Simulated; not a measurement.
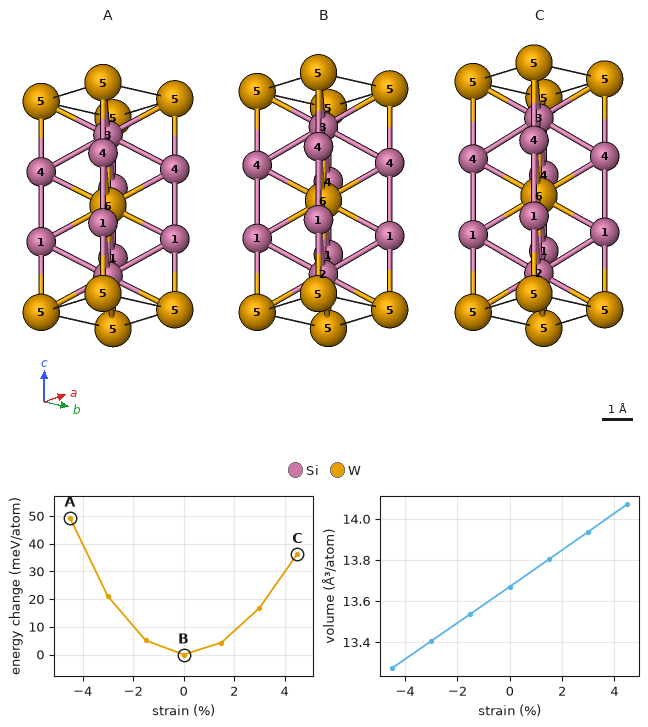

Members of a series of calculations on a crystal of Si2W (set up in I4/mmm), marked on the first curve. A ball-and-stick model of the cell of the calculation, seen from a free direction.

Computed with DFT PBE, scalar-relativistic, plane waves, PAW. Settings: plane-wave cutoff 420 eV; k-point mesh 12 × 12 × 6; occupations gaussian; smearing width 0.1 eV; no spin polarisation.

### Describe the series.

Uniaxial strain along c; a, b and atoms relaxed. A (strain −4.5 %): energy change 49.4 meV/atom, volume 13.27 Å³ per atom. B (strain 0.0 %): energy change 0.0 meV/atom, volume 13.67 Å³ per atom. C (strain 4.5 %): energy change 36.3 meV/atom, volume 14.07 Å³ per atom. The rest compares A with C. Cell: a = b 3.256 → 3.205 Å (−1.6 %), c 7.513 → 8.221 Å (+9.4 %). Volume +6.0 %. Among the bonded contacts that change: Si–W 2.512 → 2.759 Å, Si–Si 2.488 → 2.702 Å, Si–Si 2.629 → 2.668 Å.

Cost: 7 of the runs behind this (inputs of 6 atoms) took 14 to 21 s of wall time each (median 15 s), on one thread of AMD EPYC 9R45 (Zen 5) or Intel Xeon Platinum 8259CL (Skylake/Cascade Lake). The hosts were shared, so the times are rough. The program was a development build.
